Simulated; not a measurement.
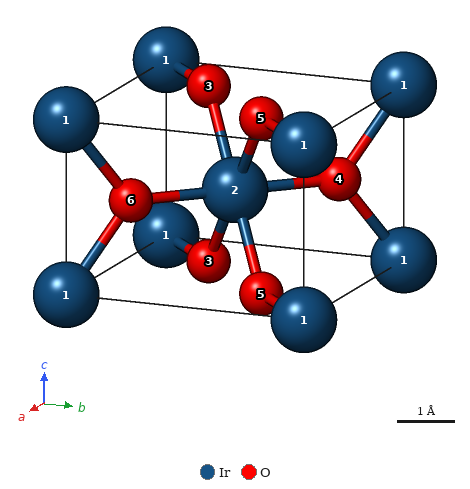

**Figure 1.** The input geometry (ball-and-stick view of the cell of the calculation, seen slightly off an axis; atoms are numbered from 1 in the order of the input). Near neighbours in the crystal (not all of them lie inside the picture): Ir has 6 O at 1.98 to 2.01 Å; O has 3 Ir at 1.98 to 2.01 Å.

## Run report: IrO2 (charge +0.5), single-point calculation (part 1 of 2)

System: IrO2 (P4₂/mnm, 6 atoms in the cell, total charge +0.5).
Method: DFT, r2SCAN, plane waves, PAW, spin-polarised.

The structure derives from an entry of the Crystallography Open Database. Some settings of this run were made unusual or wrong on purpose. Figures and captions count atoms from 1; the log counts them from 0 in places.

Log:
```
Engine: dft, x86_64-unknown-linux-gnu
Pseudopotentials: kind: paw
Pseudopotential: Ir, paw, valence charge 17, recommended cutoff 500 eV (meta_gga), Ir.paw
Pseudopotential: O, paw, valence charge 6, recommended cutoff 500 eV (meta_gga), O.paw
Functional definition: r2SCAN
  parameter k0 = 0.174
  parameter k1 = 0.065
  parameter a1 = 4.9479
  exchange = r2scan_x(k0 = k0, k1 = k1, a1 = a1)
  correlation = r2scan_c
Crystal: 6 atoms, lattice volume = 65.219 Å³
Basis set: ecut = 500 eV, 1647 PW (Γ), exchange–correlation on 144×144×96 points (64 copies of the dense FFT grid, shifted against one another)
Bands: 36, of which v1, the nominal top of the filled ones, is band 29 counted from 1 (28 counted from 0)
Symmetry: 16 space group operations
Space group: P42/mnm (ITA 136), of the structure as read, at distance tolerance 4.0e-5 Å
Magnetic group: BNS 136.495 (UNI 1155), of the structure as read, at distance tolerance 4.0e-5 Å
k-points: 105 of 768
Non-local potential: Ir, projectors of the file, l = 0: 3, l = 1: 2, l = 2: 2, l = 3: 1
Non-local potential: O, projectors of the file, l = 0: 2, l = 1: 2, l = 2: 1
PAW form: soft (Blöchl's): semilocal exchange-correlation on the pseudo side does not see the compensation charge
PAW frozen core: Ir, regenerated for the run's functional (the file was generated under x = pbe(κ = 0.804, μ = 0.2195149727645171), c = pbe(β = 0.06672455060314922))
PAW frozen core: O, regenerated for the run's functional (the file was generated under x = pbe(κ = 0.804, μ = 0.2195149727645171), c = pbe(β = 0.06672455060314922))
PAW one-centre angular grid: Ir, 590 points (default); XC on 160 Gauss nodes
PAW one-centre angular grid: O, 302 points (default); XC on 160 Gauss nodes
Initial density: superposition of atomic densities (chi_scale 0.1, normalization cell, long waves kept (reshape's long-wave potential 0.00 eV rms))
Starting moments: Σ|m| = 2 μB on 2 of 6 sites
Initial wavefunctions: pseudopotential atomic-orbital guess
Functional: x = r2scan, c = r2scan; τ floored in thin density (d = 2e-4 eV/Å³)
SCF iter   1: F=—  HF=-26172.474248 eV  |F-HF|=—  |Δ(HF+E_count)|=         —  Δρ=5.30e-2 (↑4.89e-2 ↓5.30e-2)  dr2=2.61e0  dr2_τ=1.66e-1  dr2_m=1.76e-1  M=1.143 μB ∫|m|=1.319 μB  β_m=0.70  ethr=3.10e-3  ⟨swp⟩=5.8  Hψ=27864  notcnv=0
Mixer restart at iter 1: flushing history
preconditioner: auto → Kerker (q_TF=auto, 2.672 Å⁻¹)  [metal: Δε(μ)=0.011 eV  Ē_g=12.044 eV  σ=0.100 eV  W_gap=0.06  n_scr=18 (ndim 8)  ℏωp=29.6 eV  f_vac=0.000  D(μ)=2.61/eV (n_scr^D=18)]
spin=Collinear: Kerker preconditioning applied to the charge; magnetization (m = ρ↑ − ρ↓) channel mixes plain (no charge-response kernel on spin).
SCF iter   2: F=—  HF=-26173.183028 eV  |F-HF|=—  |Δ(HF+E_count)|=   7.09e-1  Δρ=3.69e-2 (↑3.59e-2 ↓3.69e-2)  dr2=1.38e0  dr2_τ=2.55e-2  dr2_m=3.63e-2  M=1.136 μB ∫|m|=1.257 μB  β_m=0.52  ethr=3.10e-3  ⟨swp⟩=2.0  Hψ=10308  notcnv=0  defer=373  κ⁻¹=1.0e0(r=1)
SCF iter   3: F=—  HF=-26173.614142 eV  |F-HF|=—  |Δ(HF+E_count)|=   4.31e-1  Δρ=1.71e-2 (↑1.71e-2 ↓1.63e-2)  dr2=3.28e-1  dr2_τ=5.62e-3  dr2_m=7.20e-3  M=1.068 μB ∫|m|=1.139 μB  β_m=0.72  ethr=2.40e-3  ⟨swp⟩=2.5  Hψ=11576  notcnv=0  defer=373  κ⁻¹=1.5e-1(r=2)
SCF iter   4: F=—  HF=-26173.739899 eV  |F-HF|=—  |Δ(HF+E_count)|=   1.26e-1  Δρ=6.77e-3 (↑6.77e-3 ↓6.47e-3)  dr2=7.13e-2  dr2_τ=9.48e-4  dr2_m=5.62e-3  M=0.945 μB ∫|m|=0.997 μB  β_m=1.00  ethr=5.70e-4  ⟨swp⟩=2.7  Hψ=13706  notcnv=0  defer=376  κ⁻¹=1.9e-2(r=3)
SCF iter   5: F=—  HF=-26173.794300 eV  |F-HF|=—  |Δ(HF+E_count)|=         —  Δρ=5.93e-3 (↑5.93e-3 ↓4.70e-3)  dr2=2.10e-2  dr2_τ=1.90e-3  dr2_m=1.13e-2  M=0.630 μB ∫|m|=0.664 μB  β_m=1.00  ethr=1.24e-4  ⟨swp⟩=2.9  Hψ=14065  notcnv=0  defer=376
Mixer restart at iter 5: flushing history
SCF iter   6: F=—  HF=-26173.804615 eV  |F-HF|=—  |Δ(HF+E_count)|=   1.03e-2  Δρ=4.49e-3 (↑4.49e-3 ↓3.72e-3)  dr2=1.42e-2  dr2_τ=9.44e-4  dr2_m=6.53e-3  M=0.466 μB ∫|m|=0.496 μB  β_m=1.00  ethr=3.65e-5  ⟨swp⟩=1.7  Hψ=11397  notcnv=0  defer=376  κ⁻¹=1.0e0(r=1)
SCF iter   7: F=—  HF=-26173.806576 eV  |F-HF|=—  |Δ(HF+E_count)|=   1.96e-3  Δρ=1.61e-3 (↑1.42e-3 ↓1.61e-3)  dr2=2.50e-3  dr2_τ=9.18e-5  dr2_m=1.02e-3  M=-0.036 μB ∫|m|=0.120 μB  β_m=1.00  ethr=2.47e-5  ⟨swp⟩=2.0  Hψ=14574  notcnv=0  defer=376  κ⁻¹=1.7e-2(r=2)
SCF iter   8: F=—  HF=-26173.798244 eV  |F-HF|=—  |Δ(HF+E_count)|=   8.33e-3  Δρ=1.07e-3 (↑1.07e-3 ↓9.03e-4)  dr2=6.22e-4  dr2_τ=6.28e-5  dr2_m=3.78e-4  M=-0.240 μB ∫|m|=0.256 μB  β_m=1.00  ethr=4.35e-6  ⟨swp⟩=2.0  Hψ=15114  notcnv=0  defer=376  κ⁻¹=9.2e-3(r=3)
SCF iter   9: F=—  HF=-26173.801980 eV  |F-HF|=—  |Δ(HF+E_count)|=   3.74e-3  Δρ=9.20e-4 (↑9.20e-4 ↓6.93e-4)  dr2=3.64e-4  dr2_τ=4.49e-5  dr2_m=3.35e-4  M=-0.165 μB ∫|m|=0.173 μB  β_m=1.00  ethr=1.08e-6  ⟨swp⟩=2.0  Hψ=13711  notcnv=0  defer=376  κ⁻¹=3.1e-3(r=4)
SCF iter  10: F=—  HF=-26173.804635 eV  |F-HF|=—  |Δ(HF+E_count)|=   2.66e-3  Δρ=8.02e-4 (↑8.02e-4 ↓6.45e-4)  dr2=2.06e-4  dr2_τ=3.39e-5  dr2_m=2.86e-4  M=-0.105 μB ∫|m|=0.110 μB  β_m=1.00  ethr=6.33e-7  ⟨swp⟩=2.0  Hψ=13638  notcnv=0  defer=376  κ⁻¹=1.4e-3(r=5)
SCF iter  11: F=—  HF=-26173.805295 eV  |F-HF|=—  |Δ(HF+E_count)|=   6.60e-4  Δρ=2.95e-4 (↑2.95e-4 ↓2.12e-4)  dr2=4.37e-5  dr2_τ=3.15e-6  dr2_m=2.96e-5  M=0.045 μB ∫|m|=0.050 μB  β_m=1.00  ethr=3.59e-7  ⟨swp⟩=3.2  Hψ=16552  notcnv=0  defer=376  κ⁻¹=3.3e-4(r=6)
SCF iter  12: F=—  HF=-26173.804837 eV  |F-HF|=—  |Δ(HF+E_count)|=   4.58e-4  Δρ=2.09e-4 (↑2.09e-4 ↓9.53e-5)  dr2=1.21e-5  dr2_τ=1.28e-6  dr2_m=1.16e-5  M=0.061 μB ∫|m|=0.065 μB  β_m=1.00  ethr=7.60e-8  ⟨swp⟩=2.0  Hψ=13494  notcnv=0  defer=376  κ⁻¹=1.5e-4(r=7)
SCF iter  13: F=—  HF=-26173.805156 eV  |F-HF|=—  |Δ(HF+E_count)|=   3.20e-4  Δρ=1.30e-4 (↑1.30e-4 ↓1.14e-4)  dr2=3.29e-6  dr2_τ=1.02e-6  dr2_m=7.88e-6  M=0.039 μB ∫|m|=0.041 μB  β_m=1.00  ethr=2.11e-8  ⟨swp⟩=2.4  Hψ=13816  notcnv=0  defer=376  κ⁻¹=3.5e-5(r=8)
SCF iter  14: F=—  HF=-26173.805370 eV  |F-HF|=—  |Δ(HF+E_count)|=   2.14e-4  Δρ=5.04e-5 (↑5.01e-5 ↓5.04e-5)  dr2=1.14e-6  dr2_τ=1.76e-7  dr2_m=1.23e-6  M=0.009 μB ∫|m|=0.009 μB  β_m=1.00  ethr=5.72e-9  ⟨swp⟩=3.3  Hψ=18146  notcnv=0  defer=376  κ⁻¹=4.2e-6(r=8)
SCF iter  15: F=—  HF=-26173.805386 eV  |F-HF|=—  |Δ(HF+E_count)|=   1.53e-5  Δρ=2.21e-5 (↑2.21e-5 ↓1.95e-5)  dr2=6.57e-7  dr2_τ=1.42e-8  dr2_m=7.59e-8  M=-0.004 μB ∫|m|=0.004 μB  β_m=1.00  ethr=1.99e-9  ⟨swp⟩=3.1  Hψ=16477  notcnv=0  defer=376  κ⁻¹=1.6e-5(r=8)
SCF iter  16: F=—  HF=-26173.805384 eV  |F-HF|=—  |Δ(HF+E_count)|=   1.13e-6  Δρ=1.14e-5 (↑9.73e-6 ↓1.14e-5)  dr2=5.45e-8  dr2_τ=8.62e-9  dr2_m=5.20e-8  M=-0.005 μB ∫|m|=0.005 μB  β_m=1.00  ethr=1.14e-9  ⟨swp⟩=2.0  Hψ=12662  notcnv=0  defer=376  κ⁻¹=1.4e-4(r=8)
SCF iter  17: F=—  HF=-26173.805386 eV  |F-HF|=—  |Δ(HF+E_count)|=   1.10e-6  Δρ=6.30e-6 (↑5.79e-6 ↓6.30e-6)  dr2=8.45e-9  dr2_τ=2.95e-9  dr2_m=1.85e-8  M=-0.003 μB ∫|m|=0.003 μB  β_m=1.00  ethr=9.47e-11  ⟨swp⟩=2.2  Hψ=13736  notcnv=0  defer=376  κ⁻¹=2.3e-5(r=8)
SCF iter  18: F=—  HF=-26173.805386 eV  |F-HF|=—  |Δ(HF+E_count)|=   6.32e-7  Δρ=1.95e-6 (↑1.55e-6 ↓1.95e-6)  dr2=2.04e-9  dr2_τ=1.56e-10  dr2_m=4.94e-10  M=-0.000 μB ∫|m|=0.000 μB  β_m=1.00  ethr=1.47e-11  ⟨swp⟩=3.0  Hψ=19267  notcnv=0  defer=376  κ⁻¹=1.1e-6(r=8)
SCF iter  19: F=—  HF=-26173.805386 eV  |F-HF|=—  |Δ(HF+E_count)|=   5.26e-9  Δρ=1.52e-6 (↑1.52e-6 ↓1.48e-6)  dr2=9.72e-10  dr2_τ=1.38e-10  dr2_m=7.33e-10  M=-0.000 μB ∫|m|=0.000 μB  β_m=1.00  ethr=3.55e-12  ⟨swp⟩=6.7  Hψ=28868  notcnv=0  κ⁻¹=3.1e-6(r=8)
SCF iter  20: F=—  HF=-26173.805386 eV  |F-HF|=—  |Δ(HF+E_count)|=   5.03e-9  Δρ=1.25e-6 (↑1.13e-6 ↓1.25e-6)  dr2=1.67e-10  dr2_τ=1.12e-10  dr2_m=7.56e-10  M=-0.000 μB ∫|m|=0.000 μB  β_m=1.00  ethr=1.69e-12  ⟨swp⟩=3.0  Hψ=20524  notcnv=0  κ⁻¹=7.2e-6(r=8)
SCF iter  21: F=—  HF=-26173.805386 eV  |F-HF|=—  |Δ(HF+E_count)|=   3.73e-9  Δρ=6.27e-7 (↑6.27e-7 ↓5.52e-7)  dr2=2.10e-11  dr2_τ=3.20e-11  dr2_m=1.99e-10  M=-0.000 μB ∫|m|=0.000 μB  β_m=1.00  ethr=1.00e-12  ⟨swp⟩=3.0  Hψ=17882  notcnv=0  κ⁻¹=2.3e-6(r=8)
SCF iter  22: F=-26173.805386 eV  HF=-26173.805386 eV  |F-HF|=1.46e-10  |Δ(HF+E_count)|=  9.75e-10  Δρ=1.37e-7 (↑1.37e-7 ↓1.09e-7)  dr2=9.63e-12  dr2_τ=7.22e-13  dr2_m=4.58e-12  M=-0.000 μB ∫|m|=0.000 μB  ethr=1.00e-12  ⟨swp⟩=2.1  Hψ=14496  notcnv=0
SCF 1 converged in 22 iterations: F = -26173.805386 eV  dr2 = 9.63e-12
  greatest PAW one-centre occupation: 1.000 electrons in one spin orbital (limit 2), on the Ir atom at site 1 (counted from 0), in its partial waves of l = 0
Starting moments: Σ|m| = 6 μB on 2 of 6 sites
```

Time and hardware: the run behind this (6 atoms in its input) needed 81 s (wall time) on 2 threads of Intel Xeon Platinum 8488C (Sapphire Rapids), with a peak memory of 0.86 GiB. Launch command: `dft run input.yaml --threads 2 --pin off --max-ram 5120MiB --backend cpu --events-out ev --progress --plain --runs-dir out`. The host was shared with other jobs. The program was a development build.
